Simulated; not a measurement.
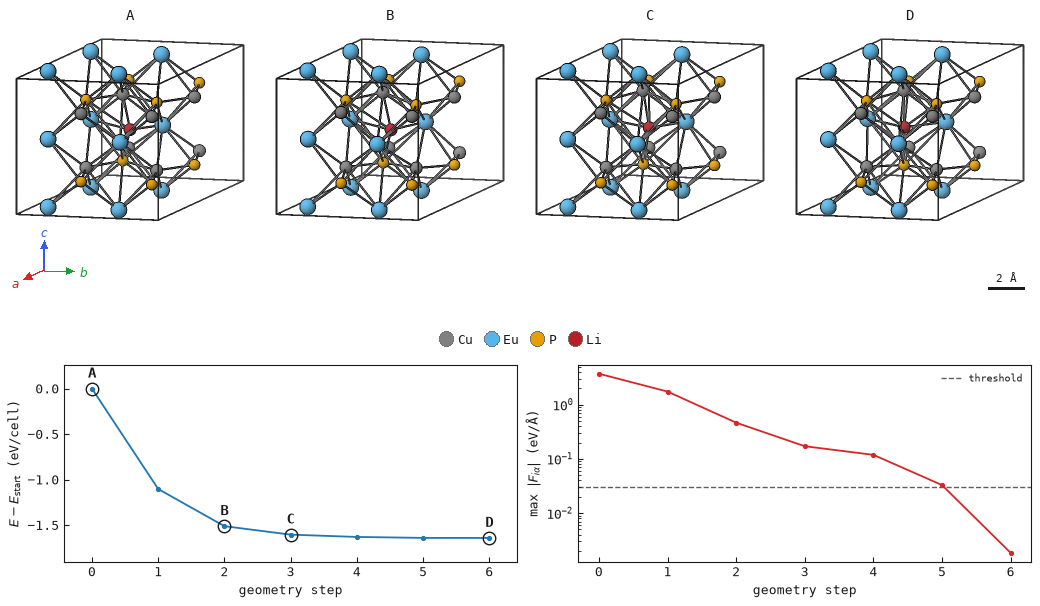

Frames of a relaxation of a defect cell of composition LiEu8Cu8P8, marked on the history of the run. A ball-and-stick model of the cell of the calculation (origin shifted), seen from a free direction.

Atoms near the defect were shaken at random by about 0.05 Å in each direction, so part of the fall in energy undoes that.

Computed with DFT PBE, scalar-relativistic, plane waves, PAW. Settings: plane-wave cutoff 420 eV; k-point mesh 3 × 3 × 3; occupations gaussian; smearing width 0.05 eV; collinear spin; atoms relaxed in a fixed cell; force threshold 0.03 eV/Å; at most 40 steps.

**Describe the path.**

The largest move is that of the Li atom, 0.44 Å roughly along [−1 −2 0]. By element the largest moves are Li 0.44 Å, Eu 0.31 Å, P 0.28 Å, Cu 0.22 Å. The cell stays as it was. Near-neighbour distances that change, for instance: Eu–Li 2.064 → 2.589 Å, Eu–Li 2.166 → 2.588 Å, Eu–P 3.007 → 3.427 Å, Eu–P 3.037 → 3.428 Å. Bond angles that change, for instance: Cu–Li–P 152.5° → 179.5°, Eu–Li–Eu 136.3° → 120.3°, Cu–Li–Eu 77.0° → 90.9°. The energy falls by 1.640 eV per cell of the calculation in 6 geometry steps. Largest force component: 3.7 eV/Å at the start, 0.0019 eV/Å at the end. From step 0 to 2: an Eu atom moves most (0.38 Å), energy −1.511 eV per cell of the calculation. From step 2 to 3: the Li atom moves most (0.20 Å), energy −93.1 meV per cell of the calculation. From step 3 to 6: the Li atom moves most (0.37 Å), energy −36.3 meV per cell of the calculation.

| step | E − E(0), meV/atom | largest force component, eV/Å |
| --- | --- | --- |
| 0 | 0.00 | 3.7061 |
| 1 | -44.11 | 1.7374 |
| 2 | -60.44 | 0.4642 |
| 3 | -64.16 | 0.1709 |
| 4 | -65.17 | 0.1185 |
| 5 | -65.59 | 0.0328 |
| 6 | -65.61 | 0.0019 |

Limits of the set-up: the periodic images lie only 8.1 Å apart, so the values are limited by the cell's size; 4f states are treated without a Hubbard U.

The PBE relaxation behind this (25 atoms in its input) took 31 min of wall time on 8 threads of Arm Neoverse V1, with a peak memory of 5.5 GiB. The command was `dft run input.yaml --threads 8 --pin off --max-ram 14336MiB --backend cpu --events-out ev --progress --plain --runs-dir out`. The host was shared with other jobs. The program was a development build.
